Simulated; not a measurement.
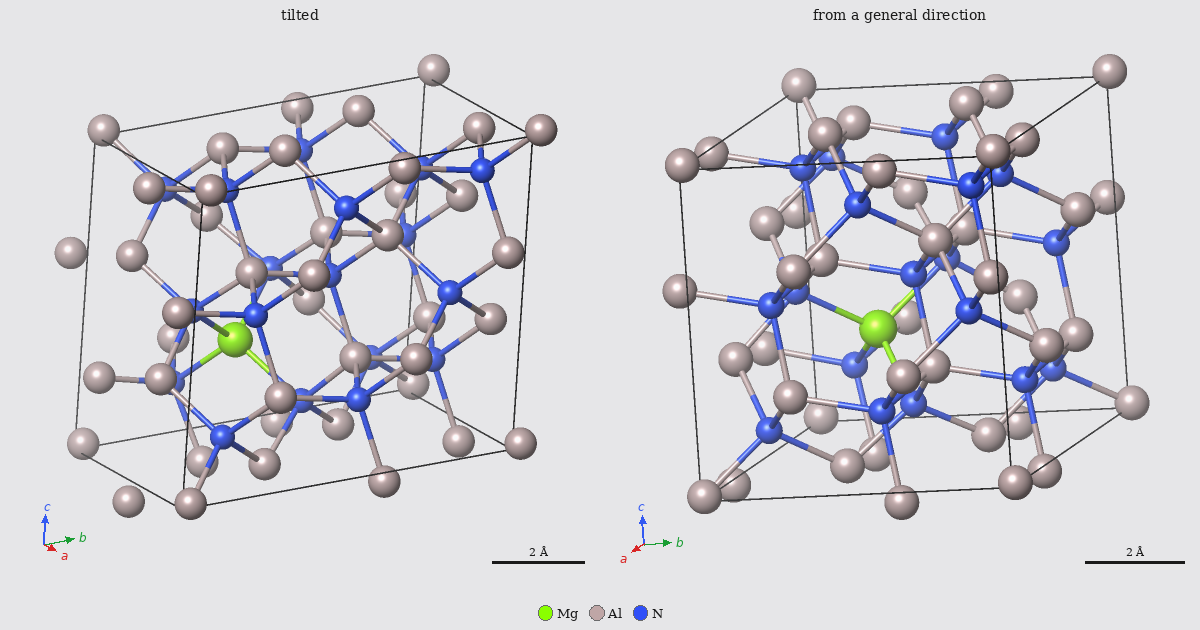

An orthographic ball-and-stick view of the structure, slightly off an axis and from a general direction. One supercell is framed, with atoms on its boundary repeated. The host is AlN, in a cell of 36 sites, and the cell carries a charge of -1.

Question: Where does the cell differ from the host, and how?

Answer: Magnesium on an aluminium site (a substitutional impurity). It is bonded to four N in a tetrahedral arrangement at about 2.0 Å.

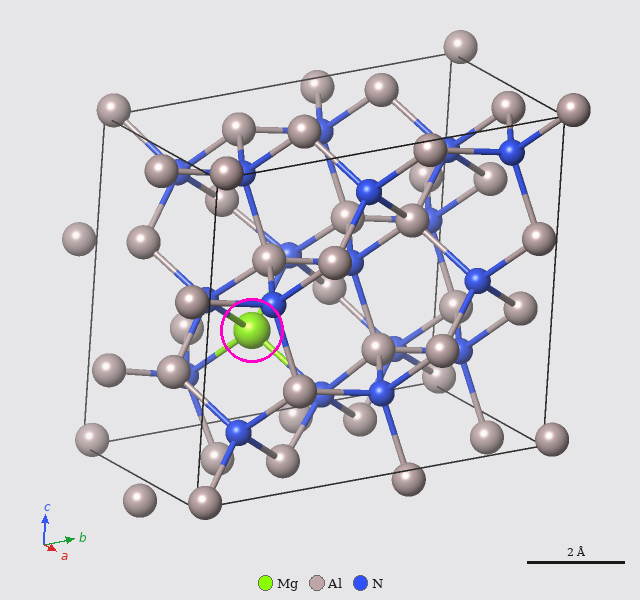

The same cell with a ring at the defect's site.

The atoms were relaxed in the host's cell with DFT PBEsol, scalar-relativistic, plane waves, PAW.

A run of the PBEsol relaxation behind this (36 atoms in its input) took 6.9 s on 8 threads of Arm Neoverse V2, with a peak memory of 0.74 GiB. The machine was shared with other jobs. The program was a development build.
